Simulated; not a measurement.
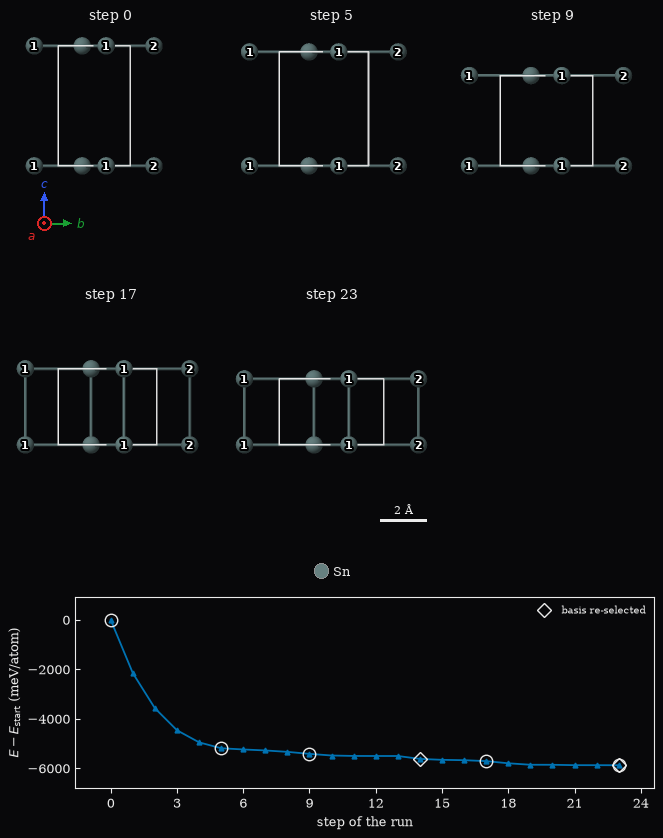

Frames of a relaxation of crystalline Sn (a generated structure, set up in P6/mmm) (coarse preliminary run), marked on the history of the run. A ball-and-stick model of the cell of the calculation, seen along the a axis.

Case: C → Sn on all its sites, cell and atoms relaxed.

Level of theory: DFT PBE+D3(BJ), scalar-relativistic, plane waves, PAW. Settings: plane-wave cutoff 420 eV; k-point mesh 6 × 6 × 4; occupations gaussian; smearing width 0.1 eV; no spin polarisation; cell and atoms relaxed; force threshold 0.05 eV/Å; at most 60 steps.

Q: What happens along the run?

A: After 21 accepted moves (23 points after the start) the energy has fallen by 5869 meV per atom. All forces vanish by symmetry, so only the cell relaxes. Pressure: 94.94 GPa at the start and 0.09 GPa at the end. The SCF was repeated twice at an unchanged geometry on a basis and grid sized afresh for the cell, which shifted the energy by 117 meV per atom at most. No atom moves by more than 0.005 Å relative to the cell. The volume changes by +16.4 %, with a = b 3.632 → 5.283 Å (+45.5 %), c 5.257 → 2.893 Å (−45.0 %). Among the contacts that change: Sn1–Sn1 5.257 → 2.893 Å, Sn1–Sn2 2.097 → 3.050 Å. The space group stays P6/mmm (No. 191). Energy changes below include the shifts from bases selected anew. From step 0 to 5: volume +46.6 %, energy −5183 meV per atom. From step 5 to 9: volume −14.9 %, energy −227 meV per atom. From step 9 to 17: volume −4.1 %, energy −293 meV per atom. From step 17 to 23: volume −2.7 %, energy −166 meV per atom.

Cost: the PBE+D3(BJ) cell relaxation behind this (2 atoms in its input) took 33 s of wall time on one thread of Arm Neoverse V2, with a peak memory of 0.32 GiB. Launch command: `dft run input.yaml --threads 1 --pin off --max-ram 2560MiB --backend cpu --events-out ev --progress --plain --runs-dir out`. The host was shared, so the time is rough. The program was a development build.
